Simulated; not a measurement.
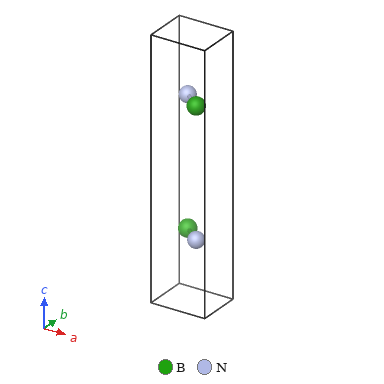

System: substitution (removed N, added B) in BN. The picture shows the cell.

The given structure:
```
CELL_PARAMETERS angstrom
2.51220 0.00000 0.00000
-1.25610 2.17560 0.00000
0.00000 0.00000 8.34320
ATOMIC_POSITIONS crystal
B 0.33333 0.66667 0.25000
B 0.66667 0.33333 0.75000
N 0.33333 0.66667 0.75000
N 0.66667 0.33333 0.25000
```

Method: charge states of a point defect in a periodic supercell, each relaxed, energies over the elements' standard states with the Fermi level at the host's valence band top, point-charge and potential alignment terms added, no band filling term, levels over that top; plane waves with PAW datasets; energies extrapolated to zero smearing. Level: PBE, allowed.

```csv
setting,value
host atoms in supercell,48
wave cutoff,420 eV
k mesh,2×2×2
occupations,Gaussian
smearing width,0.01 eV
k shift,"(0, 0, 0) (mesh steps)"
start displacement,0 Å
defect kind,substitution
removed element,N
added element,B
defect place,"(0.3333, 0.6667, 0.75) (fraction of the host cell vector)"
host gap,4.399 eV
static dielectric xx yy zz,"(5.47, 5.47, 2.14)"
```

Predict the formation energy of each charge state against the Fermi level.

The stable charge changes at 2.95 eV (0/−1) above the valence band top. Of the charges run, the lowest is 0 at the valence band top, 0 at mid-gap and −1 at the conduction band bottom, 4.40 eV higher. With the Fermi level at mid-gap the formation energy is 7.0 eV against the elements' standard states.

```json
{"charge": "0", "formation energy with the Fermi level at the valence band top (eV)": "7.04"}
{"charge": "-1", "formation energy with the Fermi level at the valence band top (eV)": "9.99"}
{"charge": "-2", "formation energy with the Fermi level at the valence band top (eV)": "14.95"}
```

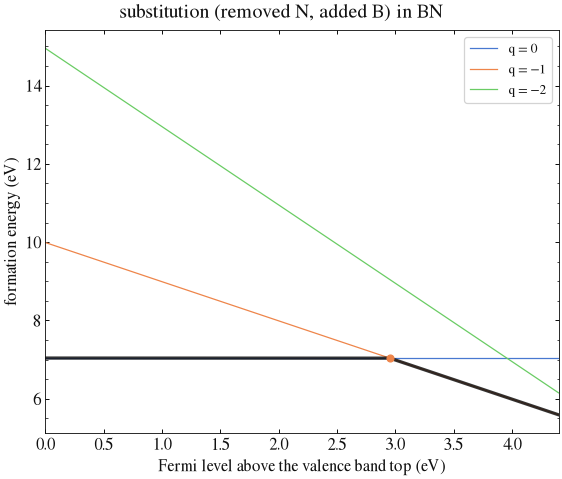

The thick line follows the lowest charge state; the axis spans the host's computed gap.

Limits of the calculation: a crossing between the sampled k points may be missed; charged cell in a neutralising background; coarse k mesh; fractional moment from partly filled bands; narrow smearing for a metal; potential alignment in doubt; small supercell; symmetry that the supercell leaves at the site kept.

Wall time of the runs with 48 atoms in the input: PBE single point, 2.5 s on 4 threads of Intel Xeon 6975P-C (Granite Rapids); PBE relaxation (3 runs), 31 to 71 s each on 4 threads of Arm Neoverse V2. Launch command: `dft run input.yaml --threads 4 --pin off --max-ram 6144MiB --backend cpu --events-out ev --progress --plain --runs-dir out`. This isn't a like-for-like benchmark. The machines were shared with other jobs. The program was a development build.
